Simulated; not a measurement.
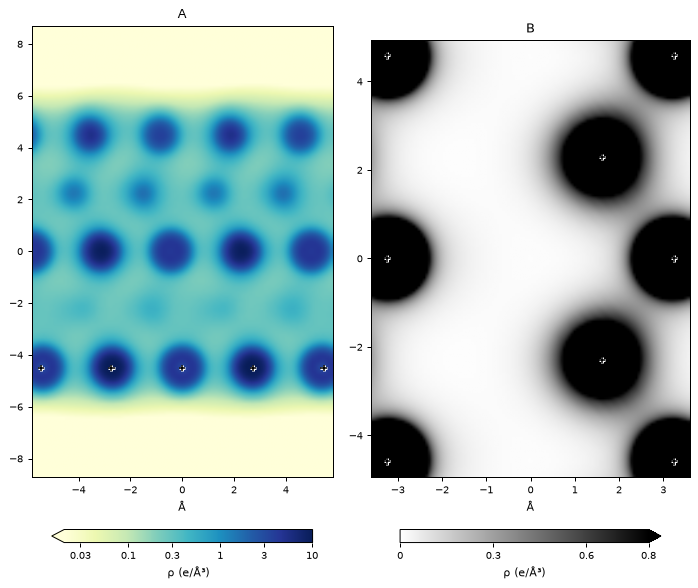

The valence charge density (pseudo) of 2 systems, each on a plane through atoms (crosses mark nuclei in the plane).

The calculation used DFT PBEsol, scalar-relativistic, plane waves, PAW.

System 1: CdTe, the (011) plane of the conventional cell. Space group F-43m.

System 2: TaRu (slab), the (11̄0) plane of the calculation cell, a cut from vacuum to vacuum. Not relaxed (largest force component 1.4 eV/Å); computed without spin polarisation.

Match each panel to its system.

Panel A is system 2, TaRu: the plane holds Ta and Ru. Ta–Ru (2.73 Å): ρ is about 0.38 e/Å³ halfway. Panel B is system 1, CdTe: the plane holds Cd and Te. Cd–Te (2.81 Å): ρ is about 0.35 e/Å³ halfway.

Timing: of two timed runs behind this, the shorter took 10 s of wall time and the longer 5.3 min, on 1 to 2 threads of Arm Neoverse V2 or Intel Xeon at 2.5 GHz (Skylake/Cascade Lake). Shared hosts; development build.
